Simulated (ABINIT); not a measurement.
# BN: band-structure run (part 4 of 4)

Continued. System: BN (2 atoms in the cell). Method: Kohn-Sham DFT of a periodic cell, LDA, JTH PAW LDA v2.0, no spin polarisation (ABINIT 10.8.3); cutoff 707.5 eV, 13×13×13 k-mesh, fermi-dirac of 0.05 eV. The structure derives from a Materials Project entry.

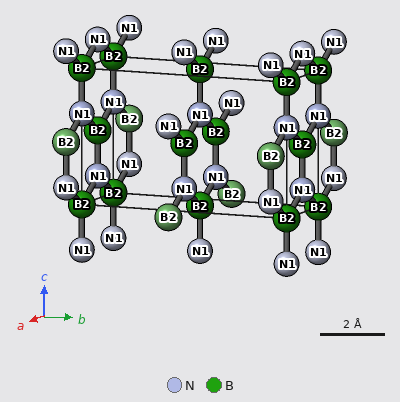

**Figure 1.** The input geometry (ball-and-stick view of the cell 4 times as large as that of the calculation, set on its symmetry axes, seen slightly off an axis; neighbours outside the cell are drawn fainter; atoms are numbered from 1 in the order of the input). An atom can appear more than once, as a periodic image.

Log, continued
```
 cartesian coordinates (angstrom) at end:
    1      1.25163209922704     3.49531582773404     2.88805525333415
    2      1.25163209929789     3.49531582768321     0.00021076067750
 length scales=  7.770700886100  4.727539661500  7.015903312600 bohr
              =  4.112077818878  2.501706250809  3.712656144408 angstroms
 Eigenvalues (   eV  ) for nkpt=  63  k points:
 kpt#   1, nband= 14, wtk=  1.00000, kpt=  0.0000  0.0000  0.0000 (reduced coord)
 -15.13942   -1.98719    1.10242    1.10968    7.04982   13.92250   13.98373   15.31603
  16.99714   27.85901   28.81588   30.91385   32.76238   33.51641
 kpt#   2, nband= 14, wtk=  1.00000, kpt= -0.0500 -0.0500  0.0000 (reduced coord)
 -15.09043   -1.92541    0.89293    1.01250    7.13986   13.89752   14.20112   15.16272
  17.14797   27.95805   28.60665   30.23827   32.70484   34.34965
 kpt#   3, nband= 14, wtk=  1.00000, kpt= -0.1000 -0.1000  0.0000 (reduced coord)
 -14.94429   -1.74119    0.30913    0.74399    7.39517   13.83398   14.72059   14.82787
  17.55812   27.93091   28.17113   29.09175   32.57542   33.90826
 kpt#   4, nband= 14, wtk=  1.00000, kpt= -0.1500 -0.1500  0.0000 (reduced coord)
 -14.70381   -1.43823   -0.54759    0.35954    7.78838   13.75275   14.03352   15.79955
  18.12421   26.85128   27.97629   28.15099   32.33017   32.52914
 kpt#   5, nband= 14, wtk=  1.00000, kpt= -0.2000 -0.2000  0.0000 (reduced coord)
 -14.37432   -1.56996   -1.02350   -0.07823    8.29973   13.15900   13.67112   17.03690
  18.70953   25.61786   26.98032   27.38827   31.85325   32.60482
 kpt#   6, nband= 14, wtk=  1.00000, kpt= -0.2500 -0.2500  0.0000 (reduced coord)
 -13.96509   -2.66712   -0.51610   -0.50900    8.91666   12.15815   13.60268   18.45820
  19.12854   24.44125   26.12660   26.23142   32.08238   32.73257
 kpt#   7, nband= 14, wtk=  1.00000, kpt= -0.3000 -0.3000  0.0000 (reduced coord)
 -13.49219   -3.76401   -0.91475    0.08489    9.62347   11.09631   13.56375   19.12437
  19.97676   23.43028   25.39989   25.42338   32.32068   32.85753
 kpt#   8, nband= 14, wtk=  1.00000, kpt= -0.3500 -0.3500  0.0000 (reduced coord)
 -12.98432   -4.79129   -1.24708    0.72229   10.04876   10.38606   13.58196   18.53618
  21.48657   22.63072   24.87429   25.20970   32.27768   32.95291
 kpt#   9, nband= 14, wtk=  1.00000, kpt= -0.4000 -0.4000  0.0000 (reduced coord)
 -12.49396   -5.66940   -1.49527    1.33824    9.11402   11.12302   13.71416   17.54771
  22.05836   22.83731   24.48119   25.49138   31.97230   33.01340
 kpt#  10, nband= 14, wtk=  1.00000, kpt= -0.4500 -0.4500  0.0000 (reduced coord)
 -12.11264   -6.28964   -1.64820    1.81865    8.43172   11.67104   14.04027   16.50546
  21.71588   23.81596   24.24503   25.87802   31.60684   33.04461
 kpt#  11, nband= 14, wtk=  1.00000, kpt= -0.5000 -0.5000  0.0000 (reduced coord)
 -11.96319   -6.51974   -1.69980    2.00756    8.17365   11.86691   14.34318   15.93681
  21.60191   24.16625   24.18179   26.05350   31.44078   33.05333
 kpt#  12, nband= 14, wtk=  1.00000, kpt= -0.5833 -0.5000 -0.0833 (reduced coord)
 -11.95611   -6.50719   -1.70254    1.93534    7.98225   11.95211   14.60402   16.00018
  21.78153   24.04973   24.42780   26.02760   31.43314   32.79869
 kpt#  13, nband= 14, wtk=  1.00000, kpt= -0.6667 -0.5000 -0.1667 (reduced coord)
 -11.93664   -6.47252   -1.70999    1.74411    7.52734   12.12989   15.23457   16.28929
  22.23980   23.99264   24.87140   25.97748   31.39704   32.13983
 kpt#  14, nband= 14, wtk=  1.00000, kpt= -0.7500 -0.5000 -0.2500 (reduced coord)
 -11.90979   -6.42421   -1.72014    1.49541    7.00935   12.28538   15.81685   17.09098
  22.71533   23.96413   25.53296   26.00893   31.07413   31.56115
 kpt#  15, nband= 14, wtk=  1.00000, kpt= -0.8333 -0.5000 -0.3333 (reduced coord)
 -11.88266   -6.37476   -1.73026    1.25917    6.56575   12.37307   16.22137   18.34580
  22.79139   23.94860   26.24803   26.40484   30.38217   31.49909
 kpt#  16, nband= 14, wtk=  1.00000, kpt= -0.9167 -0.5000 -0.4167 (reduced coord)
 -11.86261   -6.33779   -1.73765    1.09300    6.27344   12.40666   16.50785   19.73996
  22.25406   23.94028   26.49189   27.41426   30.16314   31.06089
 kpt#  17, nband= 14, wtk=  1.00000, kpt= -1.0000 -0.5000 -0.5000 (reduced coord)
 -11.85523   -6.32409   -1.74035    1.03347    6.17190   12.41390   16.61621   20.80050
  21.47829   23.93740   26.54039   28.07966   30.19334   30.25946
 kpt#  18, nband= 14, wtk=  1.00000, kpt= -0.9500 -0.4500 -0.5000 (reduced coord)
 -11.99742   -6.10178   -1.68852    0.76779    6.51441   12.43756   16.55383   20.62210
  21.57628   23.59014   26.41928   28.15706   30.25998   30.35140
 kpt#  19, nband= 14, wtk=  1.00000, kpt= -0.9000 -0.4000 -0.5000 (reduced coord)
 -12.36237   -5.49961   -1.53496    0.13457    7.36620   12.50802   16.39144   20.12575
  21.87130   22.64849   26.09495   28.38887   30.46953   30.54655
 kpt#  20, nband= 14, wtk=  1.00000, kpt= -0.8500 -0.3500 -0.5000 (reduced coord)
 -12.83483   -4.64244   -1.28571   -0.62486    8.44762   12.62392   16.19621   19.40254
  21.33124   22.36888   25.64758   28.77410   30.64575   30.83463
 kpt#  21, nband= 14, wtk=  1.00000, kpt= -0.8000 -0.3000 -0.5000 (reduced coord)
 -13.32649   -3.63590   -1.37575   -0.95187    9.55221   12.78249   16.06247   18.54851
  19.84473   23.08240   25.14433   29.31073   30.46677   31.35855
 kpt#  22, nband= 14, wtk=  1.00000, kpt= -0.7500 -0.2500 -0.5000 (reduced coord)
 -13.78568   -2.55936   -2.05568   -0.55118   10.51087   12.97821   16.09626   17.64047
  18.34005   24.03303   24.62101   29.98471   29.99492   32.03910
 kpt#  23, nband= 14, wtk=  1.00000, kpt= -0.7000 -0.2000 -0.5000 (reduced coord)
 -14.18385   -2.63420   -1.48314   -0.11084   11.18988   13.20152   16.37237   16.74087
  16.92604   24.09291   25.24468   29.32479   30.81887   32.87206
 kpt#  24, nband= 14, wtk=  1.00000, kpt= -0.6500 -0.1500 -0.5000 (reduced coord)
 -14.50478   -3.09509   -0.48342    0.32975   11.56338   13.43706   15.69198   15.90750
  16.85030   23.57719   26.73253   28.65790   31.76574   33.85136
 kpt#  25, nband= 14, wtk=  1.00000, kpt= -0.6000 -0.1000 -0.5000 (reduced coord)
 -14.73914   -3.42927    0.34881    0.71704   11.72109   13.66314   14.72114   15.20332
  17.36970   23.11725   28.12049   28.47619   32.79237   34.98426
 kpt#  26, nband= 14, wtk=  1.00000, kpt= -0.5500 -0.0500 -0.5000 (reduced coord)
 -14.88160   -3.63156    0.91048    0.98778   11.77143   13.85381   14.09412   14.69826
  17.75725   22.78822   27.78414   30.33908   33.76323   35.16145
 kpt#  27, nband= 14, wtk=  1.00000, kpt= -0.5000  0.0000 -0.5000 (reduced coord)
 -14.92939   -3.69926    1.08575    1.11034   11.78126   13.87636   13.94951   14.49195
  17.89923   22.66749   27.67105   31.49788   34.24279   34.46820
 kpt#  28, nband= 14, wtk=  1.00000, kpt= -0.4167  0.0000 -0.4167 (reduced coord)
 -14.94410   -3.60385    1.08736    1.10983   11.35054   13.88343   13.94870   14.63401
  17.76065   23.18818   27.68032   31.63917   33.72674   34.52080
 kpt#  29, nband= 14, wtk=  1.00000, kpt= -0.3333  0.0000 -0.3333 (reduced coord)
 -14.98386   -3.33295    1.09169    1.10836   10.34841   13.90270   13.94413   14.88379
  17.49551   24.46280   27.71687   32.01527   32.83205   34.66012
 kpt#  30, nband= 14, wtk=  1.00000, kpt= -0.2500  0.0000 -0.2500 (reduced coord)
 -15.03695   -2.93403    1.09770    1.10639    9.17457   13.92940   13.93695   15.08599
  17.26715   26.00098   27.80188   32.02447   32.43113   34.82531
 kpt#  31, nband= 14, wtk=  1.00000, kpt= -0.1667  0.0000 -0.1667 (reduced coord)
 -15.08879   -2.49148    1.10367    1.10440    8.09821   13.92972   13.95640   15.21897
  17.11237   27.30486   28.00954   31.41532   32.61787   34.07376
 kpt#  32, nband= 14, wtk=  1.00000, kpt= -0.0833  0.0000 -0.0833 (reduced coord)
 -15.12597   -2.12984    1.10294    1.10806    7.33121   13.92440   13.97637   15.29268
  17.02525   27.78215   28.55218   31.04026   32.70012   33.65656
 kpt#  33, nband= 14, wtk=  1.00000, kpt=  0.0000  0.0000  0.0000 (reduced coord)
 -15.13942   -1.98719    1.10242    1.10968    7.04982   13.92250   13.98373   15.31603
  16.99714   27.85901   28.81588   30.91385   32.76238   33.51641
 kpt#  34, nband= 14, wtk=  1.00000, kpt=  0.0000 -0.0305 -0.0305 (reduced coord)
 -15.08495   -1.91880    0.88233    0.99361    7.14934   13.95592   14.15629   15.11624
  17.18470   28.04021   28.08513   30.53164   31.72175   35.17008
 kpt#  35, nband= 14, wtk=  1.00000, kpt=  0.0000 -0.0609 -0.0609 (reduced coord)
 -14.92263   -1.71517    0.26767    0.67856    7.43165   13.93078   14.54232   14.77397
  17.71358   26.39677   28.55531   29.35663   31.66309   36.69148
 kpt#  36, nband= 14, wtk=  1.00000, kpt=  0.0000 -0.0914 -0.0914 (reduced coord)
 -14.65579   -1.38112   -0.59305    0.18945    7.87145   13.66447   14.00367   15.57288
  18.55246   24.39493   28.34006   29.31096   31.86935   37.42941
 kpt#  37, nband= 14, wtk=  1.00000, kpt=  0.0000 -0.1218 -0.1218 (reduced coord)
 -14.29081   -1.56956   -0.92581   -0.42767    8.45667   12.58058   14.23405   16.34037
  19.69981   22.39235   27.51652   30.12879   32.11183   37.79289
 kpt#  38, nband= 14, wtk=  1.00000, kpt=  0.0000 -0.1523 -0.1523 (reduced coord)
 -13.83830   -2.56678   -1.12198   -0.36473    9.18421   11.39323   14.64084   16.98307
  20.50754   21.08590   26.77805   30.73663   32.28207   37.73540
 kpt#  39, nband= 14, wtk=  1.00000, kpt=  0.0000 -0.1828 -0.1828 (reduced coord)
 -13.31589   -3.51538   -1.84650    0.27665   10.05159   10.19495   15.21720   17.52397
  18.79399   22.54105   26.04241   30.85454   32.24276   37.23890
 kpt#  40, nband= 14, wtk=  1.00000, kpt=  0.0000 -0.2132 -0.2132 (reduced coord)
 -12.75276   -4.35621   -2.56226    0.95575    9.06609   11.05221   15.94004   17.28800
  18.02052   23.82038   25.27273   30.44262   31.89114   35.93364
 kpt#  41, nband= 14, wtk=  1.00000, kpt=  0.0000 -0.2437 -0.2437 (reduced coord)
 -12.19663   -5.02697   -3.23820    1.60158    8.08430   12.17114   16.02741   16.76784
  18.53354   24.47682   24.54731   29.85859   31.26194   34.73321
 kpt#  42, nband= 14, wtk=  1.00000, kpt=  0.0000 -0.2741 -0.2741 (reduced coord)
 -11.71969   -5.45577   -3.84709    2.10407    7.33277   13.37502   15.06169   17.62865
  19.13070   23.68954   24.29692   29.63711   30.48899   33.52370
 kpt#  43, nband= 14, wtk=  1.00000, kpt=  0.0000 -0.3046 -0.3046 (reduced coord)
 -11.40544   -5.58767   -4.34892    2.33787    6.87640   14.45524   14.58514   18.42908
  19.85294   22.95344   23.27321   29.69798   29.78121   32.37836
 kpt#  44, nband= 14, wtk=  1.00000, kpt=  0.0000 -0.3351 -0.3351 (reduced coord)
 -11.29745   -5.52288   -4.60353    2.26534    6.67555   14.26958   15.59162   19.11099
  20.47998   22.30994   22.42507   28.97425   29.85561   31.44079
 kpt#  45, nband= 14, wtk=  1.00000, kpt=  0.0000 -0.3655 -0.3655 (reduced coord)
 -11.35783   -5.63480   -4.29595    1.99271    6.57817   14.50967   15.89588   19.52142
  20.83786   21.79921   22.84331   28.37645   29.46739   31.02785
 kpt#  46, nband= 14, wtk=  1.00000, kpt= -0.0455 -0.3958 -0.3504 (reduced coord)
 -11.38561   -5.55207   -4.35597    1.97845    6.77993   14.46160   15.89071   18.70882
  21.03648   21.94841   22.60645   28.83987   29.64081   31.09432
 kpt#  47, nband= 14, wtk=  1.00000, kpt= -0.0909 -0.4261 -0.3352 (reduced coord)
 -11.53037   -5.68057   -3.88881    1.73932    7.10853   14.80372   15.54523   17.47859
  21.44040   22.00993   22.85062   29.54071   29.59306   31.25960
 kpt#  48, nband= 14, wtk=  1.00000, kpt= -0.1364 -0.4564 -0.3200 (reduced coord)
 -11.71199   -5.89228   -3.15573    1.44432    7.35899   14.67237   15.52254   16.66658
  21.75618   22.12551   23.30494   29.31174   30.25206   31.63325
 kpt#  49, nband= 14, wtk=  1.00000, kpt= -0.1818 -0.4866 -0.3048 (reduced coord)
 -11.87387   -6.07174   -2.41716    1.19050    7.48737   13.55874   16.29622   16.42476
  22.05969   22.50279   23.63657   29.09010   30.08419   32.24774
 kpt#  50, nband= 14, wtk=  1.00000, kpt= -0.2273 -0.5169 -0.2896 (reduced coord)
 -11.98307   -6.18651   -1.86475    1.02413    7.53909   12.69539   16.11791   17.18895
  22.31817   23.38531   23.75274   28.83392   28.92476   32.80897
 kpt#  51, nband= 14, wtk=  1.00000, kpt= -0.2727 -0.5472 -0.2745 (reduced coord)
 -12.02304   -6.22688   -1.65820    0.96586    7.56476   12.34398   16.05802   17.56887
  22.42607   23.73063   24.90451   27.23194   28.77793   31.15673
 kpt#  52, nband= 14, wtk=  1.00000, kpt= -0.3182 -0.5775 -0.2593 (reduced coord)
 -11.98873   -6.19046   -1.86837    1.02239    7.58937   12.59012   16.10326   17.53687
  22.29858   23.62499   25.82165   26.95983   28.22333   29.56637
 kpt#  53, nband= 14, wtk=  1.00000, kpt= -0.3636 -0.6078 -0.2441 (reduced coord)
 -11.88508   -6.07941   -2.42970    1.19015    7.60930   13.33605   16.25404   17.17728
  21.95932   23.32074   24.84887   26.72349   29.32050   29.34906
 kpt#  54, nband= 14, wtk=  1.00000, kpt= -0.4091 -0.6380 -0.2289 (reduced coord)
 -11.72859   -5.90317   -3.18380    1.45410    7.59770   14.31647   16.52582   16.63831
  21.41888   22.76527   24.37833   25.38525   29.46016   31.84052
 kpt#  55, nband= 14, wtk=  1.00000, kpt= -0.4545 -0.6683 -0.2138 (reduced coord)
 -11.55249   -5.69460   -3.93672    1.78113    7.52144   15.10710   16.13706   16.91207
  20.73276   22.22701   24.34242   24.45985   29.68320   31.99194
 kpt#  56, nband= 14, wtk=  1.00000, kpt= -0.5000 -0.6986 -0.1986 (reduced coord)
 -11.41430   -5.57748   -4.41679    2.10580    7.38571   15.32566   15.88003   17.05482
  20.47369   21.75916   24.07747   24.63000   29.84512   32.11168
 kpt#  57, nband= 14, wtk=  1.00000, kpt= -0.5000 -0.6702 -0.1702 (reduced coord)
 -11.32903   -5.55646   -4.66725    2.50096    7.27803   15.05318   15.80902   16.59688
  20.48757   21.09194   24.22379   25.50503   29.93652   32.89702
 kpt#  58, nband= 14, wtk=  1.00000, kpt= -0.5000 -0.6418 -0.1418 (reduced coord)
 -11.39110   -5.69875   -4.41198    2.60225    7.43828   14.69168   15.95393   16.01385
  19.23011   21.70487   24.67254   26.47280   29.91323   34.00432
 kpt#  59, nband= 14, wtk=  1.00000, kpt= -0.5000 -0.6135 -0.1135 (reduced coord)
 -11.53460   -5.95824   -3.79244    2.50303    7.70892   14.20058   15.31841   16.59997
  17.99217   22.39138   25.30211   27.31491   29.87163   35.36941
 kpt#  60, nband= 14, wtk=  1.00000, kpt= -0.5000 -0.5851 -0.0851 (reduced coord)
 -11.69774   -6.19543   -3.06115    2.32804    7.94193   13.50366   14.84167   17.02872
  17.60410   23.02258   25.87634   27.61140   30.00498   33.90915
 kpt#  61, nband= 14, wtk=  1.00000, kpt= -0.5000 -0.5567 -0.0567 (reduced coord)
 -11.83822   -6.37376   -2.37689    2.16129    8.08583   12.71449   14.55102   16.39522
  18.97461   23.57661   26.14284   26.83578   30.47783   33.09184
 kpt#  62, nband= 14, wtk=  1.00000, kpt= -0.5000 -0.5284 -0.0284 (reduced coord)
 -11.93096   -6.48302   -1.88211    2.04755    8.15444   12.09857   14.39368   16.04724
  20.55169   24.00532   25.27050   26.11662   31.12183   33.01274
 kpt#  63, nband= 14, wtk=  1.00000, kpt= -0.5000 -0.5000  0.0000 (reduced coord)
 -11.96319   -6.51974   -1.69980    2.00756    8.17365   11.86691   14.34318   15.93681
  21.60191   24.16625   24.18179   26.05350   31.44078   33.05333

== END DATASET(S) ==============================================================
================================================================================

 -outvars: echo values of variables after computation  --------
            acell      7.7707008861E+00  4.7275396615E+00  7.0159033126E+00 Bohr
           etotal1    -1.3010991790E+01
            fcart1    -1.5062084223E-15  5.3935468811E-16 -2.1170338454E-04
                       1.5062084223E-15 -5.3935468811E-16  2.1170338454E-04
            rprim      0.0000000000E+00  8.5001208190E-01  5.2676319220E-01
                       5.0031137700E-01  0.0000000000E+00  8.6584555550E-01
                       3.3712578020E-01  9.4145961590E-01  0.0000000000E+00
           strten1     1.9159617226E-04  4.1978237969E-05  1.9047974828E-04
                      -7.0918253390E-14  1.1552586917E-13  5.1140125284E-14
           xangst      1.2516320992E+00  3.4953158277E+00  2.8880552533E+00
                       1.2516320993E+00  3.4953158277E+00  2.1076067750E-04
             xred      6.6665134000E-01  6.6665134000E-01  3.3334866000E-01
                       4.8650000000E-05  4.8650000000E-05  9.9995135000E-01
 Calculation completed.
```

The run was set up as follows.

Input
```
ndtset 2

pp_dirpath "./"
pseudos "N.LDA_PW-JTH.xml, B.LDA_PW-JTH.xml"

acell 7.7707008861 4.7275396615 7.0159033126
rprim
     0.0000000000     0.8500120819     0.5267631922
     0.5003113770     0.0000000000     0.8658455555
     0.3371257802     0.9414596159     0.0000000000
ntypat 2
znucl 7 5
natom 2
typat 1 2
xred
     0.6666513400     0.6666513400     0.3333486600
     0.0000486500     0.0000486500     0.9999513500
chkprim 0
chksymtnons 0
tolsym 1.0e-6

ecut 26.0
pawecutdg 48.0
pawovlp 30

ixc 7

occopt 3
tsmear 0.05 eV

nstep 100

iomode 3
prtwf 0
prteig 0
prtebands 0
enunit 1
prtden1 1

kptopt1 1
ngkpt1 13 13 13
nshiftk1 1
shiftk1 0.0 0.0 0.0
nband1 8
tolvrs1 1.0e-9

iscf2 -2
getden2 1
nband2 14
nbdbuf2 4
tolwfr2 1.0e-11
kptopt2 -7
ndivsm2 6
prteig2 1
kptbounds2
     0.0000000000     0.0000000000     0.0000000000
    -0.5000000000    -0.5000000000     0.0000000000
    -1.0000000000    -0.5000000000    -0.5000000000
    -0.5000000000     0.0000000000    -0.5000000000
     0.0000000000     0.0000000000     0.0000000000
     0.0000000000    -0.3655286517    -0.3655286517
    -0.5000000000    -0.6985850042    -0.1985850042
    -0.5000000000    -0.5000000000     0.0000000000
```

Launched with:
```bash
abinit run.abi > log 2>&1
```

Summary

| quantity | value |
| --- | --- |
| outcome | converged |
| space group (tolerance 0.01 Å) | Fmm2 (42) |
| electrons treated | 8 |
| free energy | −354.0471 eV |
| Fermi energy | 3.803 eV |
| gap on the k-point mesh | 3.70 eV |
| gap on the band path | 3.57 eV |
| pressure | −4.16 GPa |
| largest force (length of the vector) | 0.011 eV/Å |
| hardware | 1 thread of Arm Neoverse V2, 24 GiB of memory available, shared host |
| wall time | 100 s |
| peak memory | 0.15 GiB |
